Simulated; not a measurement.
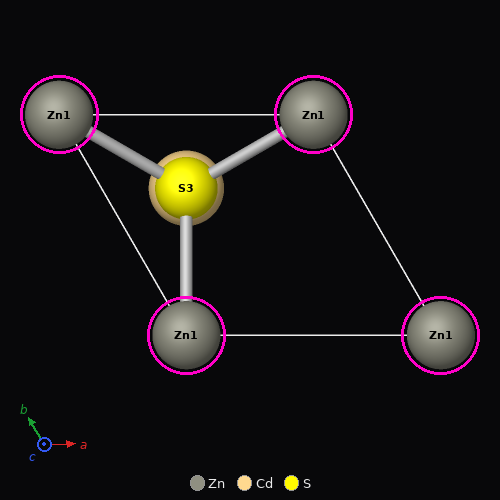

The system is ZnCdS₂ (P3m1, No. 156; 4 atoms in the cell); the picture shows the reference structure. Atom Zn1 is moved over a plane while all other atoms and the cell stay fixed (its periodic images move with it) (x along [1 0 0], y along [1 2 0], z along [0 0 1] of the conventional cell). The first coordinate is: shift of Zn1 along x; the second: shift of Zn1 along y. Grid: 5 × 5 points; 11 points were computed and 8 follow by symmetry. At 6 points there is no value. Points are written as (first, second). All energies are given in eV per cell relative to the lowest grid point. The reference cell is the one listed in the database, not relaxed at this level. Theory: DFT LDA, scalar-relativistic, plane waves, PAW. Settings: cutoff 420 eV, k-mesh 9×9×4 in the order of the run's cell vectors, gaussian smearing 0.05 eV, no spin polarisation.

Its coordinates:

```yaml
crystal:
  lattice:
    - [4.01080, 0.00000, 0.00000]
    - [-2.00540, 3.47346, 0.00000]
    - [0.00000, 0.00000, 6.63060]
  atoms:
    - { symbol: Zn, position: [0.00000, 0.00000, 0.99976] }
    - { symbol: Cd, position: [0.33333, 0.66667, 0.50562] }
    - { symbol: S, position: [0.33333, 0.66667, 0.89201] }
    - { symbol: S, position: [0.00000, 0.00000, 0.35460] }
```

Range: shift of Zn1 along x from −0.450 to 0.450 Å; shift of Zn1 along y from −0.450 to 0.450 Å.

Predict the map.

Answer. The lowest grid point is at (0.000 Å, 0.000 Å). The highest grid point, (−0.450 Å, −0.450 Å), lies 1.51 eV above the lowest.

```csv
"shift of Zn1 along y ↓, shift of Zn1 along x →",−0.450,−0.225,0.000,0.225,0.450
0.450,0.58,0.61,0.63,0.61,0.58
0.225,0.29,–,–,–,0.29
0.000,0.42,0.09,0.00,0.09,0.42
−0.225,0.85,–,–,–,0.85
−0.450,1.51,0.50,0.23,0.50,1.51
```

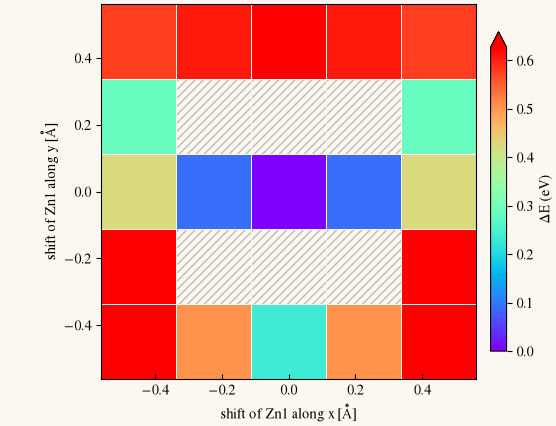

The picture shows one coloured cell a grid point, one colour for all values above the top of the scale, hatched blanks where no value was computed.
